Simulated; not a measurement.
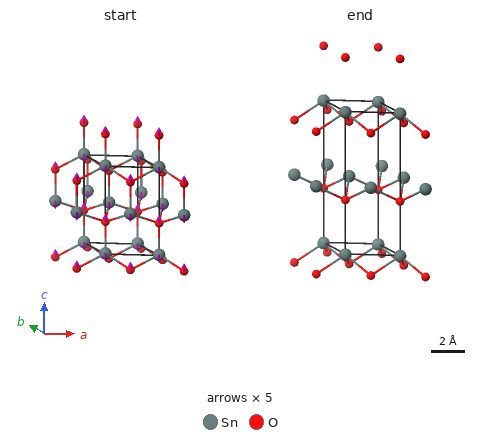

The structure of solid SnO (a generated structure, set up in P6_3mc) (coarse preliminary run) before (left) and after (right) a relaxation, at one scale. The purple arrows give the displacements (the part carried along by the change of the cell is left out), 5 times their true length.

A ball-and-stick model of the cell of the calculation, seen slightly off an axis.

Case: Co → Sn on all its sites, cell and atoms relaxed.

Level of theory: DFT PBE, scalar-relativistic, plane waves, PAW. (plane-wave cutoff 420 eV; k-point mesh 6 × 6 × 4; occupations gaussian; smearing width 0.1 eV; no spin polarisation; cell and atoms relaxed; force threshold 0.05 eV/Å; at most 60 steps)

Describe what moved and what it gained.

The largest moves relative to the cell, 0.10 Å, are those of Sn and O atoms. Largest moves by element: Sn 0.10 Å, O 0.10 Å. The volume changes by +68.6 %, with a = b 3.303 → 3.365 Å (+1.9 %), c 5.515 → 8.953 Å (+62.4 %). Among the contacts that change: O–Sn 1.989 → 3.436 Å, O–Sn 2.056 → 2.204 Å. Near contacts open: O–Sn (1.99 → 3.44 Å). Bond angles that change, for instance: Sn–O–Sn 106.9° → 99.5°, O–Sn–O 106.9° → 99.5°. The space group stays P6_3mc (No. 186). The energy falls by 5.039 eV per cell of the calculation in 20 accepted moves (24 points after the start). Largest force component: 0.006 eV/Å at the start, 0.0058 eV/Å at the end. Pressure: 68.45 GPa at the start and 0.10 GPa at the end. At 4 points the geometry stayed and the basis and grid were re-selected for the new cell (energy shift of 0.436 eV per cell of the calculation at most each time). The run took 75 s on 1 thread of Arm Neoverse V2, on a shared host, peak memory 0.33 GiB.
